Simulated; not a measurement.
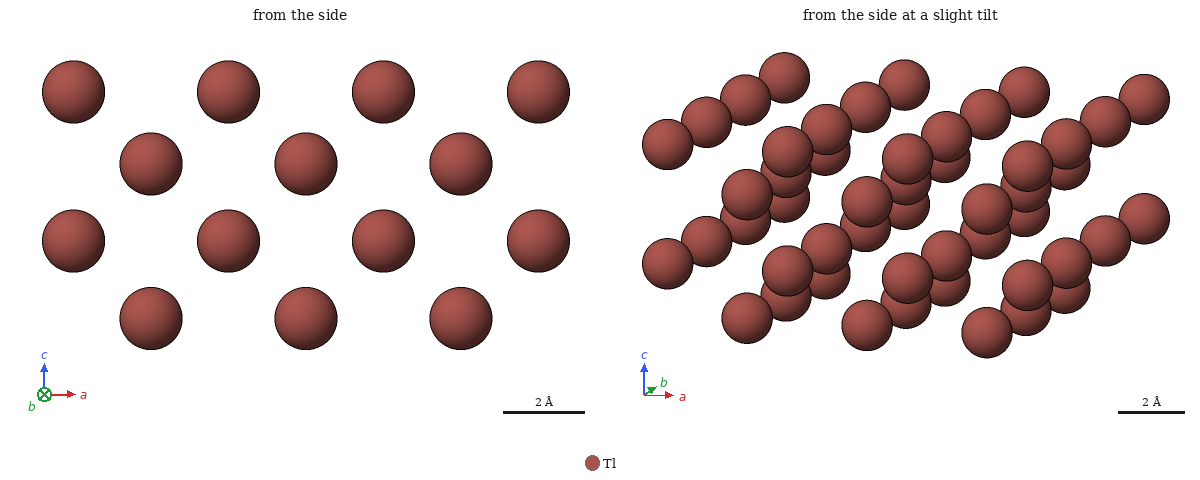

A spheres-only picture of a periodic slab, seen from the side and from the side at a slight tilt. The surface normal points up in side views; the vacuum is left out. 3×3 cells are drawn in the plane, with atoms at the edges repeated.

The cell holds 4 Tl. The slab was cut from bulk Tl (Im-3m).

Read the thickness off the scale bar.

About 6 Å from the lowest to the highest atom.

What is the order of the atomic planes, starting from the top?

Four planes: Tl / Tl / Tl / Tl.

On which plane does the slab lie?

(1 0 0).

Results below were computed with DFT PBEsol, scalar-relativistic, plane waves, PAW; the settings were plane waves up to 420 eV, an 8×8×1 sampling of the Brillouin zone, Gaussian smearing of 0.1 eV, no spin polarisation.

How much energy takes an electron from the Fermi level to the vacuum on each side?

3.64 eV at the top and 3.55 eV at the bottom.

The model was built from a structure as deposited in the Crystallography Open Database, from which, or from its relaxed cell, a slab was cut. The atoms were relaxed in a fixed cell with the program, DFT PBEsol, scalar-relativistic, plane waves, PAW, but for two held in place.

A run of the PBEsol relaxation behind this (4 atoms in its input) took 68 s on one thread (processor not recorded). The program was a development build.
